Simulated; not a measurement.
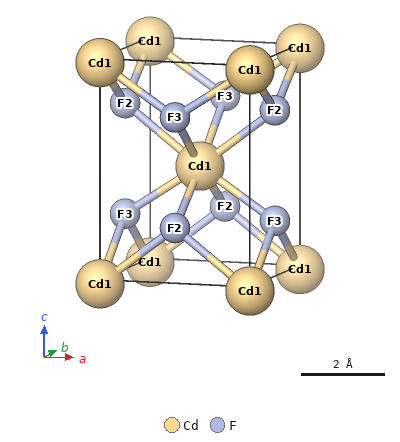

Fig. 1: The structure as given in the input (ball-and-stick view of the cell 2 times as large as that of the calculation, set on its symmetry axes, seen slightly off an axis; atoms are numbered from 1 in the order of the input). An atom can appear more than once, as a periodic image.

## CdF₂: one change and its effect

System: CdF₂ (3 atoms in the cell).
Method of run 1: DFT PBE, scalar-relativistic, plane waves, PAW, no spin polarisation.

The structure derives from an entry of the Crystallography Open Database. Text and figures count atoms from 1; the logs count them from 0 in places.

**Input, run 1**
```yaml
crystal:
  lattice:
    - [0.0, 2.694, 2.694]
    - [2.694, 0.0, 2.694]
    - [2.694, 2.694, 0.0]
  atoms:
    - { symbol: Cd, position: [-0.0185597624, 0.0185597624, -0.0185597624] }
    - { symbol: F, position: [0.25, 0.25, 0.25] }
    - { symbol: F, position: [0.75, 0.75, 0.75] }
basis:
  ecutwfc: 420
kpoints:
  mp_grid: { grid: [8, 8, 8] }
hamiltonian:
  xc: pbe
scf:
  occupations: { method: gaussian, width: 0.05 }
output:
  forces: true
  stress: true
  eigenvalues: true
```

Launched with:
```bash
dft run input.yaml --threads 1 --pin off --max-ram 2560MiB --backend cpu --events-out ev --progress --plain --runs-dir out
```

Hardware: 1 thread of Arm Neoverse V1, 24 GiB of memory available, shared host.

**Output, shortened to warnings, some set-up lines, iterations and results (run 1)**
```
Basis set: ecut = 420 eV, 749 PW (Γ), exchange–correlation on 54×54×54 points (8 copies of the dense FFT grid, shifted against one another)
Symmetry: 8 space group operations
k-points: 59 of 512 (time reversal used)
Initial density: superposition of atomic densities (neutral atoms: chi_scale 0, normalization atom), corrected by the library's trained network
[...]
SCF iter   1: F=—  HF=-9872.107900 eV  |F-HF|=—  |Δ(HF+E_count)|=         —  Δρ=6.92e-4  dr2=3.19e-5  ethr=1.77e-3  ⟨swp⟩=5.8  Hψ=5086  notcnv=0
SCF iter   2: F=—  HF=-9872.108763 eV  |F-HF|=—  |Δ(HF+E_count)|=   8.63e-4  Δρ=3.46e-4  dr2=1.59e-5  ethr=9.38e-8  ⟨swp⟩=3.0  Hψ=3078  notcnv=0
SCF iter   3: F=—  HF=-9872.108839 eV  |F-HF|=—  |Δ(HF+E_count)|=   7.64e-5  Δρ=2.03e-4  dr2=4.58e-6  ethr=4.67e-8  ⟨swp⟩=2.0  Hψ=2006  notcnv=0
SCF iter   4: F=—  HF=-9872.108861 eV  |F-HF|=—  |Δ(HF+E_count)|=   2.18e-5  Δρ=4.29e-5  dr2=2.51e-7  ethr=1.35e-8  ⟨swp⟩=2.0  Hψ=1933  notcnv=0
SCF iter   5: F=-9872.108862 eV  HF=-9872.108862 eV  |F-HF|=2.17e-8  |Δ(HF+E_count)|=   1.13e-6  Δρ=7.43e-6  dr2=1.19e-8  ethr=7.39e-10  ⟨swp⟩=2.0  Hψ=2001  notcnv=0
SCF iter   6: F=-9872.108862 eV  HF=-9872.108862 eV  |F-HF|=5.84e-10  |Δ(HF+E_count)|=   2.77e-8  Δρ=2.67e-6  dr2=1.79e-9  ethr=3.50e-11  ⟨swp⟩=2.0  Hψ=4320  notcnv=0
SCF 1 converged in 6 iterations: F = -9872.108862 eV  dr2 = 1.79e-9
SCF converged after 6 iterations
Free energy (F): -9872.108862 eV
Harris-Foulkes:  -9872.108862 eV  (|F-HF|=5.84e-10)
Internal energy: -9872.108862 eV  (E = F + TS)
E sigma→0 (E₀):  -9872.108862 eV
Fermi energy:    8.002077 eV
--- Per-component energies (eV) ---
  E_band       = -480.617091
  E_kinetic    = 919.072708
  E_local      = -4239.765079  (includes V_loc(G=0)·N_el)
  E_nonlocal   = 184.238597
  E_hartree    = 1879.414111
  E_xc         = -335.399085
  E_vxc        = -424.943899  (∫ρ·V_xc dr)
  E_paw        = -4487.968245  (= ΣΔE_a)
  E_vpaw       = -678.050525  (= ΣTr[D̂ρ^β])
  E_aug_tail   = 0.004122  (compensation charges beyond the density's cutoff)
  E_ewald      = -3791.705990
  E_smearing   = -0.000000  (= −TS)
  E_closure    = -0.000000  (closes the sum)
  Σ components = -9872.108862   (vs F -9872.108862, Δ=0.00e0)
--- Forces (eV/Å), atoms counted from 1 ---
  atom   1  Cd    -0.00000000     0.53333992     0.00000000
  atom   2  F     -0.00000000    -0.26666339    -0.00000000
  atom   3  F      0.00000000    -0.26666339     0.00000000
  max |Σ_I F_I| component: 1.31e-5 eV/Å
--- Stress (GPa, compression-positive) ---
        6.147743      -0.000000       0.000000
       -0.000000       5.707505       0.000000
        0.000000       0.000000       6.147743
  P = ⅓ Tr σ = 6.0010 GPa (60.010 kbar)
```

Run 2 used a changed input.

**The two runs side by side**

| quantity | run 1 | run 2 |
| --- | --- | --- |
| outcome | converged | converged |
| free energy per atom (eV) | −3290.7030 | −3290.7050 |
| gap on the mesh (eV) | 3.09 | 3.10 |
| pressure (GPa) | 6.00 | 5.87 |
| largest force (eV/Å) | 0.533 | 0.467 |
| SCF iterations | 6 | 6 |
| irreducible k-points | 59 | 59 |
| plane waves at Γ | 749 | 749 |
| wall time (shared host) | 4 s | 4.1 s |

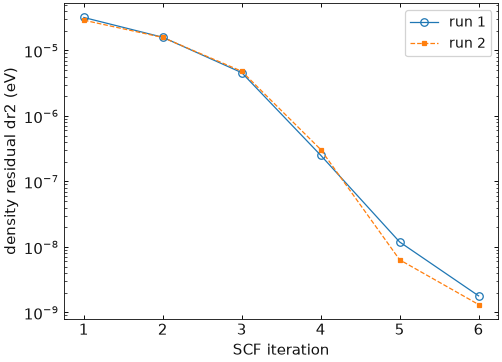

Fig. 2: Convergence of the two runs: density residual dr2 against the SCF iteration. Run 1 takes 6 iterations in all, and run 2 takes 6.

Which change of the input explains these differences?

The change (lines with − go, lines with + come):
```diff
-    - { symbol: Cd, position: [-0.0185597624, 0.0185597624, -0.0185597624] }
+    - { symbol: Cd, position: [0.0162397921, -0.0162397921, 0.0162397921] }
```

With the same functional and potentials, run 2 lies 2.1 meV per atom lower. The largest force goes from 0.533 to 0.467 eV/Å. The number of SCF iterations is the same.

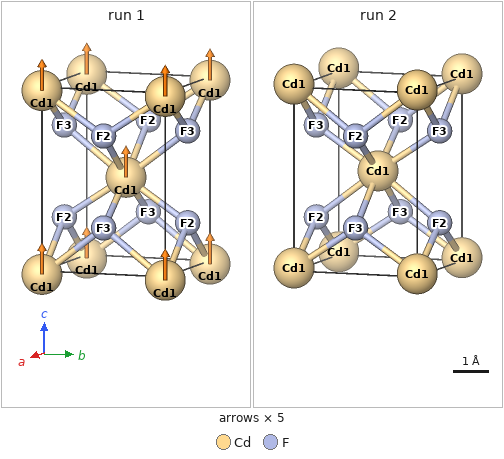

Fig. 3: The two input geometries at one scale (ball-and-stick view of the cell 2 times as large as that of the calculation, set on its symmetry axes, seen slightly off an axis). The orange arrows on the first give the shifts of the atoms relative to the cell, magnified 5 times. Cd1 moves most: 0.19 Å. F stays in place. The cell stays as it was. Among the contacts that change: Cd1–F2 2.392 → 2.284 Å.

**Output, shortened to warnings, some set-up lines, iterations and results (run 2)**
```
Basis set: ecut = 420 eV, 749 PW (Γ), exchange–correlation on 54×54×54 points (8 copies of the dense FFT grid, shifted against one another)
Symmetry: 8 space group operations
k-points: 59 of 512 (time reversal used)
Initial density: superposition of atomic densities (neutral atoms: chi_scale 0, normalization atom), corrected by the library's trained network
[...]
SCF iter   1: F=—  HF=-9872.114110 eV  |F-HF|=—  |Δ(HF+E_count)|=         —  Δρ=6.64e-4  dr2=2.90e-5  ethr=1.77e-3  ⟨swp⟩=5.8  Hψ=5087  notcnv=0
SCF iter   2: F=—  HF=-9872.115013 eV  |F-HF|=—  |Δ(HF+E_count)|=   9.03e-4  Δρ=3.37e-4  dr2=1.58e-5  ethr=8.52e-8  ⟨swp⟩=3.0  Hψ=3096  notcnv=0
SCF iter   3: F=—  HF=-9872.115088 eV  |F-HF|=—  |Δ(HF+E_count)|=   7.57e-5  Δρ=2.03e-4  dr2=4.81e-6  ethr=4.66e-8  ⟨swp⟩=2.0  Hψ=2006  notcnv=0
SCF iter   4: F=—  HF=-9872.115110 eV  |F-HF|=—  |Δ(HF+E_count)|=   2.17e-5  Δρ=4.47e-5  dr2=3.07e-7  ethr=1.42e-8  ⟨swp⟩=2.0  Hψ=1912  notcnv=0
SCF iter   5: F=-9872.115111 eV  HF=-9872.115111 eV  |F-HF|=2.63e-8  |Δ(HF+E_count)|=   1.13e-6  Δρ=6.60e-6  dr2=6.36e-9  ethr=9.02e-10  ⟨swp⟩=2.0  Hψ=2000  notcnv=0
SCF iter   6: F=-9872.115111 eV  HF=-9872.115111 eV  |F-HF|=5.71e-10  |Δ(HF+E_count)|=   2.96e-8  Δρ=2.19e-6  dr2=1.32e-9  ethr=1.87e-11  ⟨swp⟩=2.0  Hψ=4090  notcnv=0
SCF 1 converged in 6 iterations: F = -9872.115111 eV  dr2 = 1.32e-9
SCF converged after 6 iterations
Free energy (F): -9872.115111 eV
Harris-Foulkes:  -9872.115111 eV  (|F-HF|=5.71e-10)
Internal energy: -9872.115111 eV  (E = F + TS)
E sigma→0 (E₀):  -9872.115111 eV
Fermi energy:    8.000213 eV
--- Per-component energies (eV) ---
  E_band       = -480.613188
  E_kinetic    = 919.040077
  E_local      = -4238.747532  (includes V_loc(G=0)·N_el)
  E_nonlocal   = 184.232441
  E_hartree    = 1878.919689
  E_xc         = -335.391461
  E_vxc        = -424.933235  (∫ρ·V_xc dr)
  E_paw        = -4487.963984  (= ΣΔE_a)
  E_vpaw       = -678.047333  (= ΣTr[D̂ρ^β])
  E_aug_tail   = 0.004125  (compensation charges beyond the density's cutoff)
  E_ewald      = -3792.208466
  E_smearing   = -0.000000  (= −TS)
  E_closure    = -0.000000  (closes the sum)
  Σ components = -9872.115111   (vs F -9872.115111, Δ=0.00e0)
--- Forces (eV/Å), atoms counted from 1 ---
  atom   1  Cd     0.00000000    -0.46657552     0.00000000
  atom   2  F     -0.00000000     0.23327780    -0.00000000
  atom   3  F     -0.00000000     0.23327780     0.00000000
  max |Σ_I F_I| component: 1.99e-5 eV/Å
--- Stress (GPa, compression-positive) ---
        5.985672      -0.000000       0.000000
       -0.000000       5.649338       0.000000
        0.000000       0.000000       5.985672
  P = ⅓ Tr σ = 5.8736 GPa (58.736 kbar)
```

For run 1: The cell is under a pressure of 6.0 GPa at this level, so it is not at its volume of zero pressure. For run 2: The cell is under a pressure of 5.9 GPa at this level, so it is not at its volume of zero pressure.
